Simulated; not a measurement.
This input was run:

```
crystal:
  lattice:
    - [2.9021073189, 0.0, 0.0]
    - [-1.4510536595, 2.5132986627, 0.0]
    - [0.0, 0.0, 7.463175646]
  atoms:
    - { symbol: Re, position: [0.3333333333, 0.6666666667, 0.25] }
    - { symbol: Re, position: [0.6666666667, 0.3333333333, 0.75] }
    - { symbol: B, position: [0.3333333333, 0.6666666667, 0.5479553922] }
    - { symbol: B, position: [0.6666666667, 0.3333333333, 0.0479553922] }
    - { symbol: B, position: [0.3333333333, 0.6666666667, 0.9520446078] }
    - { symbol: B, position: [0.6666666667, 0.3333333333, 0.4520446078] }
basis:
  ecutwfc: 500
kpoints:
  mp_grid: { grid: [15, 15, 6] }
  band_path:
    path:
      - [[0.0, 0.0, 0.0], [0.5, 0.0, 0.0], [0.33333333, 0.33333333, 0.0], [0.0, 0.0, 0.0], [0.0, 0.0, 0.5], [0.5, 0.0, 0.5], [0.33333333, 0.33333333, 0.5], [0.0, 0.0, 0.5]]
      - [[0.5, 0.0, 0.5], [0.5, 0.0, 0.0]]
      - [[0.33333333, 0.33333333, 0.5], [0.33333333, 0.33333333, 0.0]]
    npoints: 14
hamiltonian:
  xc: r2scan
scf:
  occupations: { method: gaussian, width: 0.1 }
  n_extra_bands: 15
output:
  forces: true
  stress: true
  eigenvalues: true
  populations: true
  dos: { projected: true, de: 0.02, nscf_kmesh: { grid: [23, 23, 9] } }
  bader: true
  write_density: true
  write_potential: true
  elf: true
  volumetric_format: npy
```

Run as:
```bash
dft run input.yaml --threads 1 --pin off --max-ram 2560MiB --backend cpu --events-out ev --progress --plain --runs-dir out
```

What will the band structure and density of states look like? The path is Γ–M–K–Γ–A–L–H–A|L–M|H–K.

A metal: 2 bands cross the Fermi level along this path. Bands cross the Fermi level on Γ–M, K–Γ, Γ–A, A–L, H–A, L–M and H–K, and not on M–K and L–H. At H the nearest levels lie 2.75 eV below and 0.86 eV above the Fermi level. The density of states at the Fermi level is about 1.2 per eV and cell (mean within 0.25 eV), or 0.2 per atom.

Spin-orbit coupling is left out, which matters for Re.

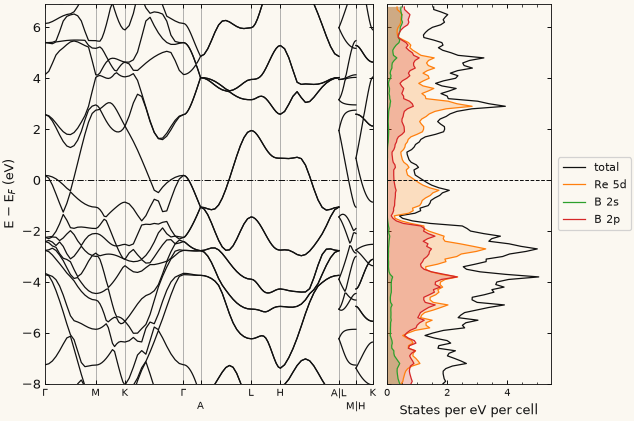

Band structure and density of states. Energies are counted from the Fermi level. The partial curves are projected on Löwdin-orthogonalised atomic shells.

Time and hardware: a run of the r2SCAN single point behind this (6 atoms in its input) needed 2 min of wall time on one thread of Arm Neoverse V2. The host was shared with other jobs. The program was a development build.
